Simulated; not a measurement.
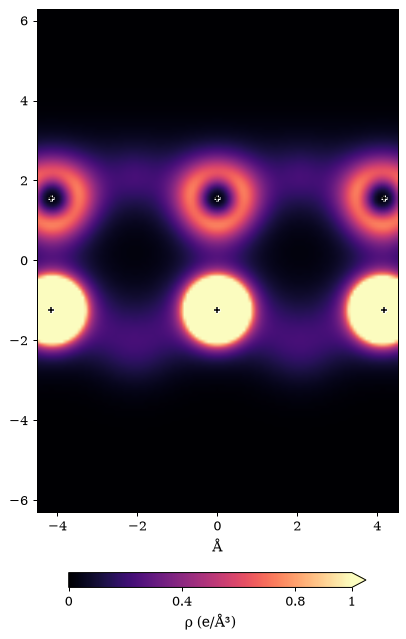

The valence charge density (pseudo) on a plane through atoms (crosses mark nuclei in the plane).

Computed with DFT PBE+D3(BJ), scalar-relativistic, plane waves, PAW.

Candidates:
A. TiB$_{2}$ (slab), a = 6.01 Å, b = 6.36 Å, c = 22.94 Å, α = 90.00°, β = 90.00°, γ = 90.00°. Relaxed with some atoms or directions held in place (force components of up to 1.1 eV/Å remain); computed without spin polarisation.
B. InP (slab), a = 8.33 Å, b = 8.33 Å, c = 20.25 Å, α = 90.00°, β = 90.00°, γ = 120.00°. Relaxed with some atoms or directions held in place (force components of up to 0.4 eV/Å remain).
C. In$_{3}$Sb$_{3}$H$_{3}$N (slab), a = 9.26 Å, b = 6.55 Å, c = 24.23 Å, α = 90.00°, β = 90.00°, γ = 90.00°. Relaxed with some atoms or directions held in place (force components of up to 0.8 eV/Å remain).

Which candidate gave the map?

Answer. Candidate B: InP on the (100) plane of the calculation cell, a cut from vacuum to vacuum, which holds In and P. In–P (2.81 Å): ρ at the midpoint is about 0.27 e/Å³.

Run times: 3 timed runs behind this (PBE+D3(BJ) relaxation; inputs of 16 to 36 atoms) took 24 s to 11 min of wall time each, on 4 threads of Arm Neoverse V1 or Intel Xeon Platinum 8375C (Ice Lake). The hosts were shared with other jobs. The program was a development build.
